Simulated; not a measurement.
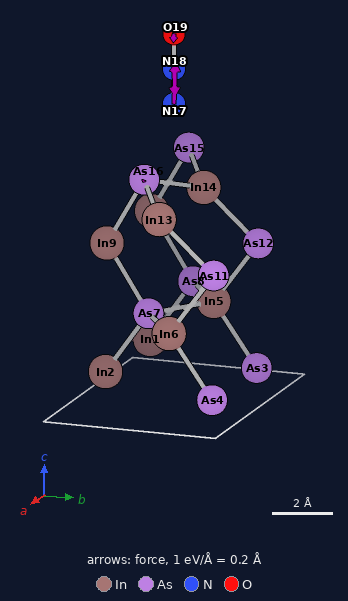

Starting geometry of a slab of composition In8As8N2O (cut from the F-43m phase) with the computed forces as purple arrows. The picture is a ball-and-stick view of the cell of the calculation, outlined in the plane, without the vacuum (origin shifted), seen slightly off an axis.

Case: 1 N2O a cell, inverted, over a bridge In-As site. The slab is the (1 1 0) face of InAs with N2O on it. 8 atoms are held fixed.

Theory: DFT PBE+D3(BJ), scalar-relativistic, plane waves, PAW.

Input
```yaml
crystal:
  lattice:
    - [8.6438581911, 0.0, 0.0]
    - [0.0, 6.1121307426, 0.0]
    - [0.0, 0.0, 26.9207936434]
  atoms:
    - { symbol: In, position: [0.25, 0.5, 0.2971680592] }
    - { symbol: In, position: [0.75, 0.5, 0.2971680592] }
    - { symbol: As, position: [0.5, 0.25, 0.2971680592] }
    - { symbol: As, position: [0.0, 0.25, 0.2971680592] }
    - { symbol: In, position: [0.5, 0.0, 0.3774392644] }
    - { symbol: In, position: [0.0, 0.0, 0.3774392644] }
    - { symbol: As, position: [0.75, 0.75, 0.3774392644] }
    - { symbol: As, position: [0.25, 0.75, 0.3774392644] }
    - { symbol: In, position: [0.75, 0.5086003303, 0.4628121243] }
    - { symbol: In, position: [0.25, 0.5086003303, 0.4628121243] }
    - { symbol: As, position: [0.0, 0.2589648481, 0.4576675516] }
    - { symbol: As, position: [0.5, 0.2589648481, 0.4576675516] }
    - { symbol: In, position: [0.0, -0.0579542162, 0.5228330897] }
    - { symbol: In, position: [0.5, -0.0579542162, 0.5228330897] }
    - { symbol: As, position: [0.25, 0.7249335158, 0.5488633904] }
    - { symbol: As, position: [0.75, 0.7249335158, 0.5488633904] }
    - { symbol: "N", position: [0.625, 0.8334896498, 0.6380138082] }
    - { symbol: "N", position: [0.625, 0.8334896498, 0.6836996827] }
    - { symbol: O, position: [0.625, 0.8334896498, 0.7285720596] }
basis:
  ecutwfc: 420
kpoints:
  mp_grid: { grid: [2, 3, 1] }
hamiltonian:
  xc: pbe
  dispersion: d3bj
scf:
  occupations: { method: gaussian, width: 0.1 }
output:
  forces: true
  eigenvalues: true
  write_density: true
  write_potential: true
  elf: true
  volumetric_format: npy
relax:
  adjacent_minimum: "off"
  f_tol: 0.04
  max_steps: 100
  constraints: [{ sites: [0, 1, 2, 3, 4, 5, 6, 7] }]
efield:
  axis: 3
  dipole_correction: true
  ramp_width: 0.04
```

Launched with:
```bash
dft run input.yaml --threads 4 --pin off --max-ram 10240MiB --backend cpu --events-out ev --progress --plain --runs-dir out
```

Is this structure relaxed? If not, where do the atoms go?

It isn't relaxed: the largest force vector, on N17, is 7.43 eV/Å. The final displacements have little in common with the starting forces (cosine between the two patterns 0.15). O19 moves most: 4.06 Å at 49° to the normal (−c side). Largest moves by element: O 4.06 Å, N 3.09 Å, In 0.04 Å, As 0.03 Å. The cell stays as it was. Among the contacts that change: N17–N18 1.230 → 1.138 Å, N18–O19 1.208 → 1.185 Å, In14–As16 2.631 → 2.636 Å, In5–As12 2.678 → 2.673 Å. The energy falls by 0.820 eV per cell of the calculation in 54 accepted moves (60 points after the start). Largest force component: 7.4 eV/Å at the start, 0.0084 eV/Å at the end. The line search rejected the trial steps at points 7, 47, 49 of the run, counted from 0. 3 steps only repeated the SCF at the same geometry. The forces were under the threshold at step 30, but the run went on from there.

Limits of the set-up: the periodic images lie only 6.1 Å apart, so the values are limited by the cell's size.

Run time: the PBE+D3(BJ) relaxation behind this (19 atoms in its input) needed 37 min on 4 threads of Arm Neoverse V2, with a peak memory of 3.1 GiB. The host was shared, so the time is rough. The program was a development build.
